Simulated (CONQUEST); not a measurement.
Single-point calculation at one volume of an equation of state, with input and output: Rh

Rh (Fm-3m, 2 atoms in the cell), computed with Kohn-Sham DFT of a periodic cell, PBEsol, PseudoDojo NC PBEsol, no spin polarisation (CONQUEST 1.3).

The structure derives from an entry of the Crystallography Open Database. It belongs to a series of runs on one base structure; here: volume scaled by 1.04.

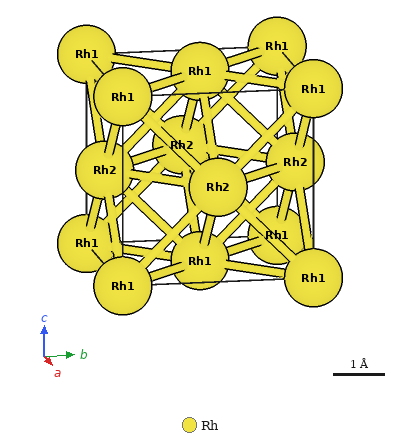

Fig. 1: The input geometry (ball-and-stick view of the cell 2 times as large as that of the calculation, set on its symmetry axes, seen slightly off an axis; atoms are numbered from 1 in the order of the input). An atom can appear more than once, as a periodic image.

### Summary

- outcome: converged
- space group (tolerance 0.01 Å): Fm-3m (225)
- electrons treated: 34
- free energy: −6378.6193 eV
- gap on the k-point mesh: none (metallic)
- pressure: −9.48 GPa
- largest force (length of the vector): under 0.001 eV/Å
- hardware: 1 thread of Intel Xeon (Sapphire Rapids), 32 GiB of memory available, shared host
- wall time: 2 min
- peak memory: 0.61 GiB

### Remarks

The cell is under a tension of 9.5 GPa at this level, so it is not at its equilibrium volume.

### The input
```
IO.Title Rh
IO.Coordinates coords.dat
IO.FractionalAtomicCoords T
IO.Iprint 2
IO.Iprint_init 1
General.NumberOfSpecies 1
General.PseudopotentialType hamann
AtomMove.TypeOfRun static
AtomMove.FullStress T
Grid.PointsAlongX 32
Grid.PointsAlongY 32
Grid.PointsAlongZ 36
DM.SolutionMethod diagon
Diag.MPMesh T
Diag.GammaCentred T
Diag.MPMeshX 10
Diag.MPMeshY 10
Diag.MPMeshZ 7
Diag.kT 0.00183747
minE.SCTolerance 1e-6
SC.MaxIters 100
IO.AtomChargeOutput T
%block ChemicalSpeciesLabel
1 102.910 Rh
%endblock
```

Launch command:
```bash
OMP_NUM_THREADS=1 Conquest
```

### The program's output
```
Simulation cell dimensions:     5.1387 a0 x     5.1387 a0 x     7.2672 a0

      Atomic coordinates (a0)
         Atom         X         Y         Z  Species
            1    0.0000    0.0000    0.0000        1
            2    2.5694    2.5694    3.6336        1

         Monkhorst-Pack mesh:  10 x  10 x   7 gamma-centred
        This calculation includes non-local pseudopotentials,
         with a maximum core radius of      7.65940585

    Job title: Rh
    Job to be run: static calculation

    Ground state search:
      Support functions represented with PAO basis
      1:1 PAO to SF mapping
      Non-spin-polarised electrons
      Solving for the K matrix using diagonalisation
      Using Fermi-Dirac smearing

    Integration grid size:     32 x   32 x   36

    Integration grid spacing:  0.161 a0 x 0.161 a0 x 0.202 a0

    Number of species:  1
    --------------------------------------------------------
    |   #  mass (au)  Charge (e)  SF Rad (a0)  NSF  Label  |
    --------------------------------------------------------
    |   1    102.910      17.000        7.873   19  Rh     |
    --------------------------------------------------------
          SCF tolerance:                 0.00000100
          SCF iterations:               100

    LibXC version:  6. 2. 2
    Using the GGA functional Perdew, Burke & Ernzerhof SOL
    Using the GGA functional Perdew, Burke & Ernzerhof SOL

           radial cut-off to be used is taken to be max PAO cut-off radius for this species:    7.659406

           greatest ang. mom. for making density from PAOs:  2
    Minimum blocs/proc is      576. Maximum blocs/proc is      576
    set_atom_dens: In set_atomic_density, electrons :      34.000000000000
 matrix_size & matrix_size_padH =           38          38

    Screened ion int: energy:    -188.375788250865 Ha

    new_SC_potl: Starting.  Tolerance:  0.10000E-05

    PulayMixSC: Starting Pulay mixing, A_up =  0.500 A_dn =  0.500
    PulayMixSC: Spin non-polarised calculation.
          Harris-Foulkes Energy            :      -234.451802374052306 Ha
          GroundState Energy (E-(1/2)TS)   :      -234.452232077484922 Ha
          Free Energy (E-TS)               :      -234.452661780917538 Ha
          DFT Total Energy                 :      -234.358843131187541 Ha
          Total number of electrons        :        34.000000000000504
    PulayMixSC: Pulay iteration     1 residual:              0.48922E-02
          Harris-Foulkes Energy            :      -234.409528167661136 Ha
          GroundState Energy (E-(1/2)TS)   :      -234.410068613035492 Ha
          Free Energy (E-TS)               :      -234.410609058409847 Ha
          DFT Total Energy                 :      -234.408299104723199 Ha
          Total number of electrons        :        34.000021003498034
    PulayMixSC: Pulay iteration     2 residual:              0.88772E-03
          Harris-Foulkes Energy            :      -234.408938670479557 Ha
          GroundState Energy (E-(1/2)TS)   :      -234.409467999856190 Ha
          Free Energy (E-TS)               :      -234.409997329232823 Ha
          DFT Total Energy                 :      -234.408872442359325 Ha
          Total number of electrons        :        34.000030077744533
    PulayMixSC: Pulay iteration     3 residual:              0.37860E-03
          Harris-Foulkes Energy            :      -234.408876681366309 Ha
          GroundState Energy (E-(1/2)TS)   :      -234.409407175066974 Ha
          Free Energy (E-TS)               :      -234.409937668767640 Ha
          DFT Total Energy                 :      -234.408876337240883 Ha
          Total number of electrons        :        34.000041812653741
    PulayMixSC: Pulay iteration     4 residual:              0.13017E-04
          Harris-Foulkes Energy            :      -234.408877271295921 Ha
          GroundState Energy (E-(1/2)TS)   :      -234.409407368606082 Ha
          Free Energy (E-TS)               :      -234.409937465916244 Ha
          DFT Total Energy                 :      -234.408877243377702 Ha
          Total number of electrons        :        34.000042326293190
    PulayMixSC: Pulay iteration     5 residual:              0.35756E-05
          Harris-Foulkes Energy            :      -234.408876757002815 Ha
          GroundState Energy (E-(1/2)TS)   :      -234.409406900999670 Ha
          Free Energy (E-TS)               :      -234.409937044996525 Ha
          DFT Total Energy                 :      -234.408876755402162 Ha
          Total number of electrons        :        34.000042369814217
    PulayMixSC: Pulay iteration     6 residual:              0.77840E-06
    PulayMixSC: Reached SCF tolerance of  0.77840E-06 after      6 iterations
      | Number of electrons      =        34.000042
      |* band energy as 2Tr[K.H] =       -41.684859474873704 Ha
      |  screened ion-ion energy =      -188.375788250864673 Ha
      |  Ha correction           =         1.948649238123717 Ha
      |  XC correction           =        -6.296890519779839 Ha
      | GS Energy as E-(1/2)TS   =      -234.409406900999670 Ha
      | Free Energy as E-TS      =      -234.409937044996525 Ha
      |* Harris-Foulkes energy   =      -234.408876757002815 Ha
      |* DFT total energy        =      -234.408876755402162 Ha
      |  estimated accuracy      =        -0.000000001600654 Ha

    force: Forces on atoms (Ha/a0)
    force:  Atom   X              Y              Z
    force:     1   0.0000000000  -0.0000000000  -0.0000000000
    force:     2  -0.0000000000  -0.0000000000  -0.0000000000

    force: Maximum force :        0.00000000(Ha/a0) on atom         1 in z direction
    force: Force Residual:        0.00000000 Ha/a0
    force: Total stress:         10.20401361     0.00000000     0.00000000 GPa
                             0.00000000    10.20401361     0.00000000
                             0.00000000     0.00000000     8.01914101
    force: Average pressure:     -9.47572274 GPa

    force: Finished force
    get_E_and_F: Change in energy during last step of electronic optimisation:  0.51429E-06

    BIBLIOGRAPHY: Please consider citing the following references in the conquest.bib file

    CONQUEST:         Bowler2002pt, Miyazaki2004, Nakata2020
    Basis:            Bowler2019
    DM:               Bowler:2006xr
    Pseudopotentials: Hamann2013, Bowler2019
    XC references from LibXC:
```

### File coords.dat
```
    5.1387031319     0.0000000000     0.0000000000
    0.0000000000     5.1387031319     0.0000000000
    0.0000000000     0.0000000000     7.2672236632
2
  0.0000000000   0.0000000000   0.0000000000 1 T T T
  0.5000000000   0.5000000000   0.5000000000 1 T T T
```
